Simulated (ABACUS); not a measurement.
# Electronic-structure run, with input and output: MoS₂ (part 2 of 2)

The same run, continued: MoS₂ (3 atoms in the cell); Kohn-Sham DFT of a periodic cell, LDA, GBRV ultrasoft 1.5 LDA, no spin polarisation (ABACUS 3.10.1); cutoff 544.23 eV, 8×8×2 k-mesh, fermi-dirac of 0.05 eV. The structure derives from a Materials Project entry.

**Output, continued**
```
----------------------------------------------------------

 PW ALGORITHM --------------- ION=   1  ELEC=   5--------------------------------

 Density error is 0.000627471397021
                          Error Threshold = 1.06679072573e-05
----------------------------------------------------------
     Energy           Rydberg                 eV
----------------------------------------------------------
 E_KohnSham     -187.8854131475      -2556.3121898895
 E_Harris       -187.0387856866      -2544.7932323390
 E_Fermi        0.0054109520         0.0736197793
----------------------------------------------------------

 PW ALGORITHM --------------- ION=   1  ELEC=   6--------------------------------

 Density error is 0.000351277789069
                          Error Threshold = 2.41335152701e-06
----------------------------------------------------------
     Energy           Rydberg                 eV
----------------------------------------------------------
 E_KohnSham     -187.8853895237      -2556.3118684719
 E_Harris       -187.1936937421      -2546.9008645595
 E_Fermi        0.0109149465         0.1485054660
----------------------------------------------------------

 PW ALGORITHM --------------- ION=   1  ELEC=   7--------------------------------

 Density error is 0.0001791297004
                          Error Threshold = 1.3510684195e-06
----------------------------------------------------------
     Energy           Rydberg                 eV
----------------------------------------------------------
 E_KohnSham     -187.8853917592      -2556.3118988876
 E_Harris       -187.4004761299      -2549.7142832793
 E_Fermi        0.0170740913         0.2323049293
----------------------------------------------------------

 PW ALGORITHM --------------- ION=   1  ELEC=   8--------------------------------

 Density error is 9.79390553627e-05
                          Error Threshold = 6.88960386154e-07
----------------------------------------------------------
     Energy           Rydberg                 eV
----------------------------------------------------------
 E_KohnSham     -187.8854077042      -2556.3121158298
 E_Harris       -187.5502796593      -2551.7524648601
 E_Fermi        0.0211927814         0.2883425842
----------------------------------------------------------

 PW ALGORITHM --------------- ION=   1  ELEC=   9--------------------------------

 Density error is 3.22982602969e-05
                          Error Threshold = 3.76688674472e-07
----------------------------------------------------------
     Energy           Rydberg                 eV
----------------------------------------------------------
 E_KohnSham     -187.8854341552      -2556.3124757147
 E_Harris       -187.6976164515      -2553.7570847584
 E_Fermi        0.0258272527         0.3513978001
----------------------------------------------------------

 PW ALGORITHM --------------- ION=   1  ELEC=  10--------------------------------

 Density error is 4.01730131921e-06
                          Error Threshold = 1.24224078065e-07
----------------------------------------------------------
     Energy           Rydberg                 eV
----------------------------------------------------------
 E_KohnSham     -187.8854397730      -2556.3125521491
 E_Harris       -187.8232097775      -2555.4658696232
 E_Fermi        0.0294701331         0.4009617307
----------------------------------------------------------

 PW ALGORITHM --------------- ION=   1  ELEC=  11--------------------------------

 Density error is 3.53075385816e-07
                          Error Threshold = 1.54511589201e-08
----------------------------------------------------------
     Energy           Rydberg                 eV
----------------------------------------------------------
 E_KohnSham     -187.8854401358      -2556.3125570852
 E_Harris       -187.8666733112      -2556.0572213364
 E_Fermi        0.0308172161         0.4192897358
----------------------------------------------------------

 PW ALGORITHM --------------- ION=   1  ELEC=  12--------------------------------

 Density error is 3.50072375713e-09
                          Error Threshold = 1.35798225314e-09
----------------------------------------------------------
     Energy           Rydberg                 eV
----------------------------------------------------------
 E_KohnSham     -187.8854402329      -2556.3125584054
 E_KS(sigma->0) -187.8854402327      -2556.3125584036
 E_Harris       -187.8847758874      -2556.3035195218
 E_band         -31.7946509681       -432.5884190876
 E_one_elec     -901.9761109812      -12272.0145692250
 E_Hartree      451.9015836513       6148.4364728812
 E_xc           -36.0654962370       -490.6962500213
 E_Ewald        298.2545833344       4057.9617879633
 E_entropy(-TS) -0.0000000003        -0.0000000036
 E_descf        0.0000000000         0.0000000000
 E_exx          0.0000000000         0.0000000000
 E_Fermi        0.0313965215         0.4271715902
----------------------------------------------------------

 charge density convergence is achieved
 final etot is -2556.3125584 eV
 EFERMI = 0.42717159017 eV
The vacuum level is 5.7320962004 eV

 STATE ENERGY(eV) AND OCCUPATIONS    NSPIN == 1
 1/5 kpoint (Cartesian) = 0.0000 0.0000 0.0000 (4337 pws)
       1       -61.1781      0.0156250
       2       -35.3790      0.0156250
       3       -35.1650      0.0156250
       4       -35.1650      0.0156250
       5       -14.5107      0.0156250
       6       -13.1510      0.0156250
       7       -6.08823      0.0156250
       8       -3.12398      0.0156250
       9       -3.12398      0.0156250
      10       -2.19050      0.0156250
      11       -1.99766      0.0156250
      12       -1.99766      0.0156250
      13      -0.422584      0.0156250
      14        2.30544    7.57454e-19
      15        2.30544    7.57454e-19
      16        2.59732    2.20880e-21
      17        2.59732    2.20880e-21
      18        4.90708    1.91351e-41
      19        5.34051    3.28948e-45
      20        5.57211    3.20210e-47
      21        6.25163    4.01072e-53
      22        7.65761    2.46057e-65
      23        8.43288    4.54081e-72

 2/5 kpoint (Cartesian) = -0.12500 0.072169 0.0000 (4371 pws)
       1       -61.1726      0.0937500
       2       -35.3679      0.0937500
       3       -35.2216      0.0937500
       4       -35.1779      0.0937500
       5       -14.2816      0.0937500
       6       -13.0598      0.0937500
       7       -5.83772      0.0937500
       8       -3.59277      0.0937500
       9       -3.05053      0.0937500
      10       -2.88494      0.0937500
      11       -2.33700      0.0937500
      12       -1.49876      0.0937500
      13      -0.564155      0.0937500
      14        2.06634    5.42447e-16
      15        2.08502    3.73329e-16
      16        2.34937    1.88766e-18
      17        2.68427    2.32819e-21
      18        5.27395    7.47157e-44
      19        5.63772    5.17276e-47
      20        6.26741    1.75517e-52
      21        6.83561    2.03678e-57
      22        7.92578    6.91633e-67
      23        9.23843    2.74396e-78

 3/5 kpoint (Cartesian) = -0.25000 0.14434 0.0000 (4370 pws)
       1       -61.1592      0.0937500
       2       -35.3560      0.0937500
       3       -35.3411      0.0937500
       4       -35.2088      0.0937500
       5       -13.6778      0.0937500
       6       -12.8211      0.0937500
       7       -5.48060      0.0937500
       8       -4.28352      0.0937500
       9       -4.03708      0.0937500
      10       -2.97568      0.0937500
      11       -2.28378      0.0937500
      12       -1.72116      0.0937500
      13       -1.16622      0.0937500
      14        1.73101    4.43583e-13
      15        1.91913    1.03037e-14
      16        2.41869    4.71928e-19
      17        3.34882    3.93399e-27
      18        6.10857    4.20706e-51
      19        6.45101    4.46193e-54
      20        7.07675    1.63856e-59
      21        8.07130    3.76642e-68
      22        8.34266    1.65531e-70
      23        8.96235    6.86003e-76

 4/5 kpoint (Cartesian) = -0.37500 0.21651 0.0000 (4394 pws)
       1       -61.1458      0.0937500
       2       -35.4878      0.0937500
       3       -35.3141      0.0937500
       4       -35.2395      0.0937500
       5       -12.9674      0.0937500
       6       -12.5488      0.0937500
       7       -5.92797      0.0937500
       8       -4.88431      0.0937500
       9       -4.37870      0.0937500
      10       -3.47386      0.0937500
      11       -2.12340      0.0937500
      12       -1.67387      0.0937500
      13       -1.38166      0.0937500
      14        1.73571    4.03806e-13
      15        2.01555    1.49794e-15
      16        3.12017    3.80980e-25
      17        3.77523    7.78155e-31
      18        6.56080    4.96553e-55
      19        7.18572    1.85318e-60
      20        7.23489    6.93204e-61
      21        8.10683    1.85052e-68
      22        8.20311    2.69779e-69
      23        9.38728    1.39774e-79

 5/5 kpoint (Cartesian) = 0.50000 0.86603 0.0000 (4360 pws)
       1       -61.1402      0.0468750
       2       -35.5415      0.0468750
       3       -35.3029      0.0468750
       4       -35.2522      0.0468750
       5       -12.6232      0.0468750
       6       -12.4229      0.0468750
       7       -6.25220      0.0468750
       8       -5.23567      0.0468750
       9       -4.51819      0.0468750
      10       -3.65441      0.0468750
      11       -2.26033      0.0468750
      12       -1.43738      0.0468750
      13       -1.07995      0.0468750
      14        1.76390    1.14891e-13
      15        2.28460    3.44767e-18
      16        3.38360    9.81215e-28
      17        3.90013    3.20015e-32
      18        5.57233    9.56375e-47
      19        7.32555    5.65372e-62
      20        7.71562    2.31368e-65
      21        8.45554    8.65836e-72
      22        9.20163    2.86362e-78
      23        9.95393    8.36582e-85

------------------------------------------------------------------------------------------
 TOTAL-FORCE (eV/Angstrom)
------------------------------------------------------------------------------------------
                       Mo1         0.0000000000         0.0000000000         0.0000000000
                        S1         0.0000000000         0.0000000000         0.3899355969
                        S2         0.0000000000         0.0000000000        -0.3899355969
------------------------------------------------------------------------------------------

----------------------------------------------------------------
 TOTAL-STRESS (KBAR)
----------------------------------------------------------------
       -24.4374356366        -0.0000000000         0.0000000000
         0.0000000000       -24.4374356366         0.0000000000
         0.0000000000         0.0000000000       -12.9963804111
----------------------------------------------------------------
 TOTAL-PRESSURE: -20.623751 KBAR

 --------------------------------------------
 !FINAL_ETOT_IS -2556.3125584053595958 eV
 --------------------------------------------
```

**Standard output**
```
ABACUS v3.10.1
OpenMP thread number: 1,Total thread number: 4,Local thread limit: 128

               Atomic-orbital Based Ab-initio Computation at UStc

%%%%%%%%%%%%%%%%%%%%%%%%%%%%%%%%%%%%%%%%%%%%%%%%%%%%%%%%%%%%%%%%%%%%%%%%%%%%%%%%%%%%%%%%%%%%%%%%%%%%%%%%%
 Warning: the number of valence electrons in pseudopotential > 6 for Mo: [Kr] 4d5 5s1
 Pseudopotentials with additional electrons can yield (more) accurate outcomes, but may be less efficient.
 If you're confident that your chosen pseudopotential is appropriate, you can safely ignore this warning.
%%%%%%%%%%%%%%%%%%%%%%%%%%%%%%%%%%%%%%%%%%%%%%%%%%%%%%%%%%%%%%%%%%%%%%%%%%%%%%%%%%%%%%%%%%%%%%%%%%%%%%%%%

 UNIFORM GRID DIM        : 25 * 25 * 135
 UNIFORM GRID DIM(BIG)   : 36 * 36 * 192
 UNIFORM GRID DIM(DENSE) : 36 * 36 * 192
 ---------------------------------------------------------
 Self-consistent calculations for electrons
 ---------------------------------------------------------
 SPIN    KPOINTS         PROCESSORS  THREADS
 1       20              4           4
 ---------------------------------------------------------
 Use plane wave basis
 ---------------------------------------------------------
 ELEMENT NATOM       XC
 Mo      1
 S       2
 ---------------------------------------------------------
 Initial plane wave basis and FFT box
 ---------------------------------------------------------
 -------------------------------------------
 SELF-CONSISTENT :
 -------------------------------------------
 START CHARGE      : atomic
 ITER       ETOT/eV          EDIFF/eV         DRHO
 DA1     -2.55606239e+03   0.00000000e+00   1.1893e-01
 DA2     -2.55629998e+03  -2.37593771e-01   7.0262e-03
 DA3     -2.55629019e+03   9.79594951e-03   1.0881e-02
 DA4     -2.55631061e+03  -2.04216128e-02   2.7737e-03
 DA5     -2.55631219e+03  -1.58201969e-03   6.2747e-04
 DA6     -2.55631187e+03   3.21417581e-04   3.5128e-04
 DA7     -2.55631190e+03  -3.04157429e-05   1.7913e-04
 DA8     -2.55631212e+03  -2.16942183e-04   9.7939e-05
 DA9     -2.55631248e+03  -3.59884929e-04   3.2298e-05
 DA10    -2.55631255e+03  -7.64343642e-05   4.0173e-06
 DA11    -2.55631256e+03  -4.93615064e-06   3.5308e-07
 DA12    -2.55631256e+03  -1.32011462e-06   3.5007e-09
----------------------------------------------------------------
 TOTAL-STRESS (KBAR)
----------------------------------------------------------------
       -24.4374356366        -0.0000000000         0.0000000000
         0.0000000000       -24.4374356366         0.0000000000
         0.0000000000         0.0000000000       -12.9963804111
----------------------------------------------------------------
 TOTAL-PRESSURE: -20.623751 KBAR
```

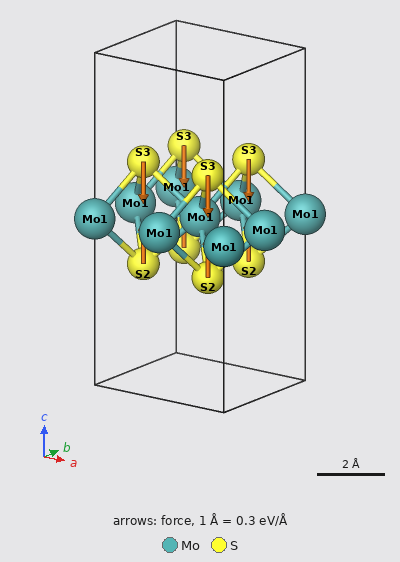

Forces on the atoms as orange arrows (ball-and-stick view of the 2 × 2 repeat of the cell, with the vacuum cut short, seen slightly off an axis; atoms are numbered from 1 in the order of the input). The largest act on S2, S3 (0.39 eV/Å). The geometry is not a stationary point of this energy.

The run was set up as follows.

**Input**
```
INPUT_PARAMETERS
suffix              MoS2
calculation         scf
basis_type          pw
pseudo_dir          ./
latname             hexagonal
symmetry            1
dft_functional      pz
ecutwfc             40
pseudo_rcut         10
nspin               1
nbands              23
ks_solver           dav
smearing_method     fd
smearing_sigma      0.00367493
scf_thr             1e-08
scf_nmax            100
mixing_type         broyden
mixing_beta         0.7
cal_force           1
cal_stress          1
ecutrho             320
out_chg             1
out_pot             2
out_elf             0
kpar                4
```

**File STRU**
```
ATOMIC_SPECIES
Mo 95.9500 mo_lda_v1.uspp.F.UPF
S 32.0600 s_lda_v1.4.uspp.F.UPF

LATTICE_CONSTANT
6.0171262416

LATTICE_PARAMETERS
5.4440683260

ATOMIC_POSITIONS
Direct

Mo
0.0
1
0.0000000000 0.0000000000 0.0000000000 1 1 1

S
0.0
2
0.3333333333 0.6666666667 0.9105070200 1 1 1
0.3333333333 0.6666666667 0.0894929800 1 1 1
```

**File KPT**
```
K_POINTS
0
Gamma
8 8 2 0 0 0
```

Command:
```bash
OMP_NUM_THREADS=1 mpirun -np 4 abacus > log
```

**Key numbers**

| quantity | value |
| --- | --- |
| outcome | converged |
| space group (tolerance 0.01 Å) | P-6m2 (187) |
| electrons treated | 26 |
| free energy | −2556.3126 eV |
| Fermi energy | 0.427 eV |
| gap on the k-point mesh | 1.77 eV |
| pressure | −2.06 GPa |
| largest force (length of the vector) | 0.390 eV/Å |
| hardware | 4 threads of Intel Xeon (Granite Rapids), 32 GiB of memory available, shared host |
